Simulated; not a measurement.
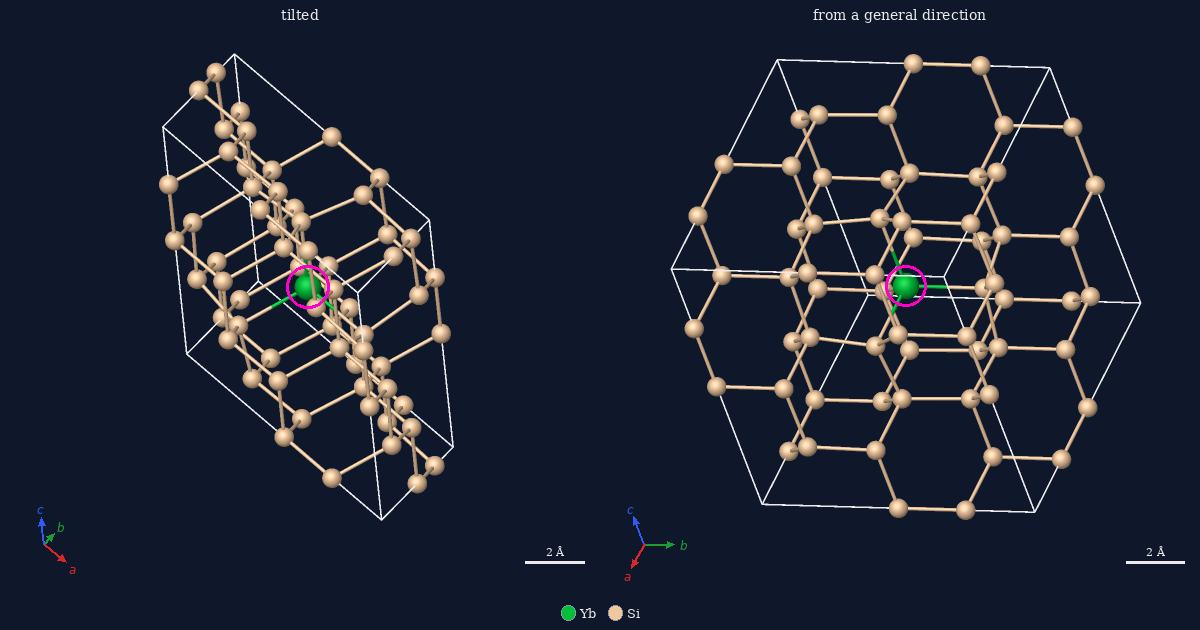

This ball-and-stick model is shown slightly off an axis and from a general direction. Thin lines show the supercell, with boundary atoms drawn in all their periodic places. The host is Si, in a cell of 32 sites, and the cell carries a charge of -2. A ring marks the defect's site.

> Name the defect and give its surroundings.

Ytterbium on a silicon site (a substitutional impurity). It is bonded to four Si in a tetrahedral arrangement at about 2.7 Å.

The atoms were relaxed in the host's cell with DFT PBE+U, scalar-relativistic, plane waves, PAW.

Run time: the PBE+U relaxation behind this (32 atoms in its input) took 11 s on 8 threads of Arm Neoverse V1, with a peak memory of 1.7 GiB. The machine was shared, and the program was a development build.
